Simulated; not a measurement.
**ScIn$_{3}$: band-structure calculation (part 1 of 2)**

System: ScIn$_{3}$ (Pm-3m, 4 atoms in the cell).
Method: DFT, PBEsol, PAW with the program's default frozen-core files, scalar-relativistic, no spin polarisation.

The structure derives from an entry of the Crystallography Open Database. It belongs to a series of runs on one base structure; here: PAW files in place of LAPW. Figures and captions count atoms from 1; the log counts them from 0 in places.

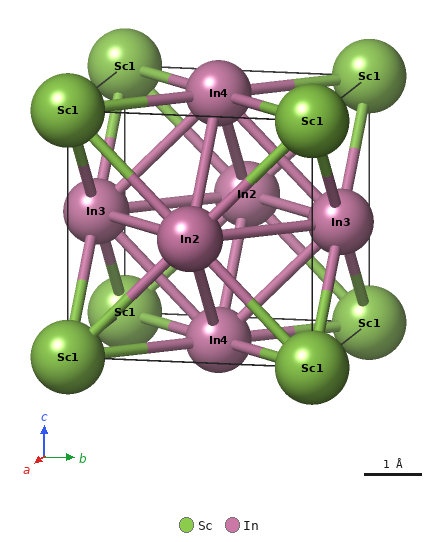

Fig. 1: The structure (ball-and-stick view of the cell of the calculation, seen slightly off an axis; atoms are numbered from 1 in the order of the input). An atom can appear more than once, as a periodic image. Near neighbours in the periodic cell (some may lie outside the picture): Sc has 12 In at 3.15 Å; In has 8 In at 3.15 Å and 4 Sc at 3.15 Å.

## Summary

```tsv
quantity	value
outcome	converged
space group (tolerance 0.01 Å)	Pm-3m (221)
electrons treated	50
free energy	−18689.1041 eV
Fermi energy	12.167 eV
pressure	−0.30 GPa
field gradient V_zz (10²¹ V/m²)	Sc 0.0000, In 10.15, In 10.15, In 10.15
electronic character	metal
largest force (length of the vector)	under 0.001 eV/Å
hardware	1 thread of Arm Neoverse V1, 112 GiB of memory available, shared host
wall time	27 s
peak memory	0.45 GiB
```

## Notes

Warnings of the run: the field gradients leave out spin–orbit coupling.

## Input file
```yaml
crystal:
  lattice:
    - [4.46, 0.0, 0.0]
    - [0.0, 4.46, 0.0]
    - [0.0, 0.0, 4.46]
  atoms:
    - { symbol: Sc, position: [0.0, 0.0, 0.0] }
    - { symbol: In, position: [0.0, 0.5, 0.5] }
    - { symbol: In, position: [0.5, 0.0, 0.5] }
    - { symbol: In, position: [0.5, 0.5, 0.0] }
kpoints:
  mp_grid: { grid: [8, 8, 8] }
  band_path:
    path:
      - [0.0, 0.0, 0.0]
      - [0.0, 0.5, 0.0]
      - [0.5, 0.5, 0.0]
      - [0.0, 0.0, 0.0]
      - [0.5, 0.5, 0.5]
      - [0.0, 0.5, 0.0]
      - [0.5, 0.5, 0.5]
      - [0.5, 0.5, 0.0]
    npoints: 14
scf:
  occupations: { method: fermi_dirac, width: 0.08 }
hamiltonian:
  xc: pbesol
  pseudopotentials: { kind: paw }
output:
  forces: true
  stress: true
  eigenvalues: true
  efg: { contact_densities: true }
  populations: true
  bader: true
  dos: { projected: true, de: 0.2, e_range: [-14, 8] }
  write_density: true
  write_potential: true
  elf: true
  volumetric_format: npy
```

Launch command:
```bash
dft run input.yaml --threads 1 --pin off --max-ram 4096MiB --backend cpu --events-out ev --progress --plain --runs-dir out
```

## Output
```
In: output.efg is read without spin–orbit coupling, which moves field gradients at and beside such atoms by some per cent and up to a factor of two; PAW files take it under magnetization.noncollinear and magnetization.spin_orbit
Engine: dft, aarch64-unknown-linux-gnu
Pseudopotentials: kind: paw
Pseudopotential: Sc, paw, valence charge 11, recommended cutoff 420 eV (normal), Sc.paw
Pseudopotential: In, paw, valence charge 13, recommended cutoff 420 eV (normal), In.paw
Functional definition: PBEsol
  exchange = pbesol_x
  correlation = pbesol_c
Crystal: 4 atoms, lattice volume = 88.717 Å³
Basis set: ecut = 420 eV, 1743 PW (Γ), exchange–correlation on 60×60×60 points (8 copies of the dense FFT grid, shifted against one another)
Bands: 30, of which v1, the nominal top of the filled ones, is band 25 counted from 1 (24 counted from 0)
Symmetry: 48 space group operations
Space group: Pm-3m (ITA 221), of the structure as read, at distance tolerance 4.5e-5 Å
k-points: 35 of 512
Non-local potential: Sc, projectors of the file, l = 0: 3, l = 1: 2, l = 2: 3, l = 3: 1
Non-local potential: In, projectors of the file, l = 0: 2, l = 1: 2, l = 2: 2, l = 3: 2
PAW form: soft (Blöchl's): semilocal exchange-correlation on the pseudo side does not see the compensation charge
PAW frozen core: Sc, regenerated for the run's functional, and the local potential with it (the file was generated under x = pbe(κ = 0.804, μ = 0.2195149727645171), c = pbe(β = 0.06672455060314922))
PAW frozen core: In, regenerated for the run's functional, and the local potential with it (the file was generated under x = pbe(κ = 0.804, μ = 0.2195149727645171), c = pbe(β = 0.06672455060314922))
PAW one-centre angular grid: Sc, 590 points (default); XC on 64 Gauss nodes
PAW one-centre angular grid: In, 590 points (default); XC on 64 Gauss nodes
Initial density: superposition of atomic densities (neutral atoms: chi_scale 0, normalization atom), corrected by the library's trained network
Initial wavefunctions: pseudopotential atomic-orbital guess
Functional: x = pbesol(κ = 0.804, μ = 0.12345679012345678), c = pbesol(β = 0.046)
SCF iter   1: F=—  HF=-18689.110609 eV  |F-HF|=—  |Δ(HF+E_count)|=         —  Δρ=4.36e-3  dr2=1.67e-2  ethr=1.77e-3  ⟨swp⟩=5.9  Hψ=4481  notcnv=0
preconditioner: auto → Kerker (q_TF=auto, 2.480 Å⁻¹)  [metal: Δε(μ)=0.100 eV  Ē_g=13.087 eV  σ=0.080 eV  W_gap=0.30  n_scr=26 (ndim 8)  ℏωp=25.5 eV  f_vac=0.000  D(μ)=1.67/eV (n_scr^D=6)]
SCF iter   2: F=—  HF=-18689.106022 eV  |F-HF|=—  |Δ(HF+E_count)|=   4.59e-3  Δρ=1.94e-3  dr2=5.55e-3  ethr=3.35e-5  ⟨swp⟩=3.0  Hψ=2262  notcnv=0
SCF iter   3: F=—  HF=-18689.104470 eV  |F-HF|=—  |Δ(HF+E_count)|=   1.55e-3  Δρ=6.54e-4  dr2=9.84e-4  ethr=1.11e-5  ⟨swp⟩=3.0  Hψ=1862  notcnv=0
SCF iter   4: F=—  HF=-18689.104156 eV  |F-HF|=—  |Δ(HF+E_count)|=   3.14e-4  Δρ=1.64e-4  dr2=4.36e-5  ethr=1.97e-6  ⟨swp⟩=2.0  Hψ=1264  notcnv=0
SCF iter   5: F=—  HF=-18689.104103 eV  |F-HF|=—  |Δ(HF+E_count)|=   5.28e-5  Δρ=6.01e-5  dr2=4.33e-6  ethr=8.73e-8  ⟨swp⟩=2.0  Hψ=1273  notcnv=0
SCF iter   6: F=—  HF=-18689.104103 eV  |F-HF|=—  |Δ(HF+E_count)|=   1.67e-8  Δρ=1.56e-5  dr2=2.47e-7  ethr=8.66e-9  ⟨swp⟩=2.0  Hψ=1149  notcnv=0
SCF iter   7: F=-18689.104103 eV  HF=-18689.104103 eV  |F-HF|=1.01e-8  |Δ(HF+E_count)|=   6.78e-9  Δρ=4.19e-6  dr2=2.17e-8  ethr=2.00e-10  ⟨swp⟩=7.6  Hψ=5976  notcnv=0
SCF 1 converged in 7 iterations: F = -18689.104103 eV  dr2 = 2.17e-8
  greatest PAW one-centre occupation: 0.998 electrons in one spin orbital (limit 2), on the Sc atom at site 0 (counted from 0), in its partial waves of l = 0
```

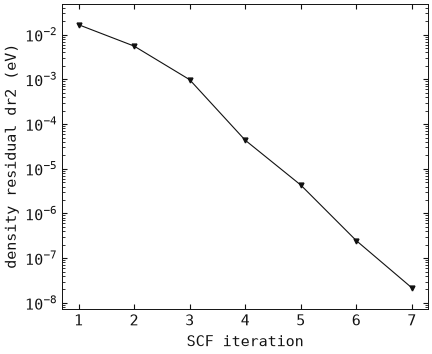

Fig. 2: Convergence of the self-consistent field: density residual dr2 against the SCF iteration. The residual falls at every step.

```
NSCF: frozen V_eff on 99 k-points
SCF converged after 7 iterations
Free energy (F): -18689.104103 eV
Harris-Foulkes:  -18689.104103 eV  (|F-HF|=1.01e-8)
Internal energy: -18689.067764 eV  (E = F + TS)
E sigma→0 (E₀):  -18689.085934 eV
Entropy (-TS):   -0.036339 eV (-9.085 meV/atom)
Fermi energy:    12.166603 eV
--- Per-component energies (eV) ---
  E_band       = -144.817246
  E_kinetic    = 993.586935
  E_local      = -3737.512441  (includes V_loc(G=0)·N_el)
  E_nonlocal   = 1186.794528
  E_hartree    = 1432.524603
  E_xc         = -747.610213
  E_vxc        = -433.124937  (∫ρ·V_xc dr)
  E_paw        = -13180.900249  (= ΣΔE_a)
  E_vpaw       = -1019.605866  (= ΣTr[D̂ρ^β])
  E_aug_tail   = 0.000085  (compensation charges beyond the density's cutoff)
  E_ewald      = -4636.787746
  E_core_change = 0.836733  (= ΣΔE_core)
  E_smearing   = -0.036339  (= −TS)
  E_closure    = -0.000000  (closes the sum)
  Σ components = -18689.104103   (vs F -18689.104103, Δ=0.00e0)
--- Forces (eV/Å), atoms counted from 1 ---
  atom   1  Sc    -0.00000000     0.00000000    -0.00000000
  atom   2  In     0.00000000     0.00000000     0.00000000
  atom   3  In    -0.00000000    -0.00000000     0.00000000
  atom   4  In     0.00000000    -0.00000000    -0.00000000
  max |Σ_I F_I| component: 6.22e-29 eV/Å
--- Stress (GPa, compression-positive) ---
       -0.298132       0.000000       0.000000
        0.000000      -0.298132       0.000000
       -0.000000       0.000000      -0.298132
  P = ⅓ Tr σ = -0.2981 GPa (-2.981 kbar)
--- PAW observables at the nuclei: V_zz in 10²¹ V/m², potentials from the cell's mean, atoms counted from 1 ---
  atom   1  Sc V_zz =    +0.000000   η = 0.0000   by run symmetry: forbidden
            electrostatic potential = -2373.040700 V   contact ρ = 48423.213097 e/Å³
  atom   2  In V_zz =   +10.148026   η = 0.0000   by run symmetry: allowed
            electrostatic potential = -7941.832352 V   contact ρ = 1131387.437367 e/Å³
  atom   3  In V_zz =   +10.148026   η = 0.0000   by run symmetry: allowed
            electrostatic potential = -7941.832352 V   contact ρ = 1131387.437367 e/Å³
  atom   4  In V_zz =   +10.148026   η = 0.0000   by run symmetry: allowed
            electrostatic potential = -7941.832352 V   contact ρ = 1131387.437367 e/Å³
--- Band table (eV; the first three rows and the last of 35) ---
  k-point 0: bands = ["-37.4963", "-16.2392", "-16.2392", "-16.2392", "-2.8514", "-2.8260", "-2.8260", "-2.8260", "-2.5842", "-2.5842", "-2.3664", "-2.3664", "-2.3664", "-2.2614", "-2.2614", "-2.0696", "-2.0391", "-2.0391", "-2.0391", "2.1908", "9.5765", "9.5765", "10.1778", "10.1778", "10.1778", "13.5275", "13.5275", "13.5275", "14.6099", "15.0186"]
  k-point 1: bands = ["-37.4962", "-16.2408", "-16.2392", "-16.2392", "-2.8303", "-2.8203", "-2.8009", "-2.8009", "-2.5785", "-2.5652", "-2.3722", "-2.3659", "-2.3659", "-2.2774", "-2.2609", "-2.0842", "-2.0720", "-2.0720", "-2.0391", "2.3180", "8.3416", "9.6744", "10.2545", "10.2545", "11.1743", "13.4446", "13.4446", "13.5287", "14.3467", "14.8443"]
  k-point 2: bands = ["-37.4961", "-16.2449", "-16.2394", "-16.2394", "-2.8060", "-2.7729", "-2.7286", "-2.7286", "-2.5638", "-2.5134", "-2.3866", "-2.3660", "-2.3660", "-2.3235", "-2.2601", "-2.1617", "-2.1617", "-2.1250", "-2.0390", "2.6968", "6.8662", "9.9711", "10.4441", "10.4441", "12.0935", "13.2076", "13.3223", "13.3223", "13.5316", "14.9029"]
  k-point 34: bands = ["-37.4954", "-16.2466", "-16.2466", "-16.2466", "-2.6870", "-2.6870", "-2.6870", "-2.6687", "-2.5690", "-2.5690", "-2.5690", "-2.3478", "-2.3478", "-2.3478", "-2.2945", "-2.2945", "-2.0789", "-2.0789", "-2.0789", "7.2624", "7.2624", "7.2624", "7.9738", "9.1462", "9.1462", "9.1462", "13.4976", "14.0231", "14.0231", "14.9572"]
--- Löwdin populations: 4 sites ---
  site symbol       q [e]
     0     Sc     10.3483
     1     In     13.1923
     2     In     13.1923
     3     In     13.1923
  spilling = 0.001494 (of n_electrons = 50.000000)
--- Bader charges: 4 sites ---
  site symbol  charge [e]  shift [e]
     0     Sc      1.2502     0.0000
     1     In     -0.4168     0.0000
     2     In     -0.4167     0.0000
     3     In     -0.4167     0.0000
  estimated error of the sums over rays = 2.0e-4 e
```

## File dos.tsv
```
# E-E_F[eV]	g_bin_mean(E)[states/eV]	N(E)
# format = dft-dos/2
# fermi_ev = 12.166603
# fermi_mp_grid = 8 8 8
# fermi_mp_shift = 0 0 0
# tetrahedron_fermi_ev = 12.088195
# g_bin_mean(E): the states in a bin one row spacing wide, centred on E, divided by that spacing. States that the method places at a single energy (under output.dos.method: tetrahedron, those of a tetrahedron whose four corners have one energy) are counted whole in the row whose bin holds that energy (on the edge of two bins, in the lower row). The sum of g_bin_mean over a run of rows, times the row spacing, is the number of states from half a spacing under the first of them to half a spacing over the last (a plain sum, not the trapezoid rule).
-14.000000	0.000000e0	3.800000e1
-13.800000	0.000000e0	3.800000e1
-13.600000	0.000000e0	3.800000e1
-13.400000	0.000000e0	3.800000e1
-13.200000	0.000000e0	3.800000e1
-13.000000	0.000000e0	3.800000e1
-12.800000	0.000000e0	3.800000e1
-12.600000	0.000000e0	3.800000e1
-12.400000	0.000000e0	3.800000e1
-12.200000	0.000000e0	3.800000e1
-12.000000	0.000000e0	3.800000e1
-11.800000	0.000000e0	3.800000e1
-11.600000	0.000000e0	3.800000e1
-11.400000	0.000000e0	3.800000e1
-11.200000	0.000000e0	3.800000e1
-11.000000	0.000000e0	3.800000e1
-10.800000	0.000000e0	3.800000e1
-10.600000	0.000000e0	3.800000e1
-10.400000	0.000000e0	3.800000e1
-10.200000	0.000000e0	3.800000e1
-10.000000	5.518365e-3	3.800000e1
-9.800000	1.777307e-1	3.801320e1
-9.600000	2.916101e-1	3.806297e1
-9.400000	4.069039e-1	3.813380e1
-9.200000	4.645071e-1	3.822098e1
-9.000000	5.397949e-1	3.832134e1
-8.800000	6.294036e-1	3.843740e1
-8.600000	7.511378e-1	3.857505e1
-8.400000	8.835256e-1	3.873818e1
-8.200000	9.420316e-1	3.892638e1
-8.000000	8.629195e-1	3.910658e1
-7.800000	7.751488e-1	3.927056e1
-7.600000	7.083690e-1	3.941852e1
-7.400000	6.438593e-1	3.955343e1
-7.200000	6.642820e-1	3.968161e1
-7.000000	6.921556e-1	3.981803e1
-6.800000	7.196615e-1	3.995882e1
```
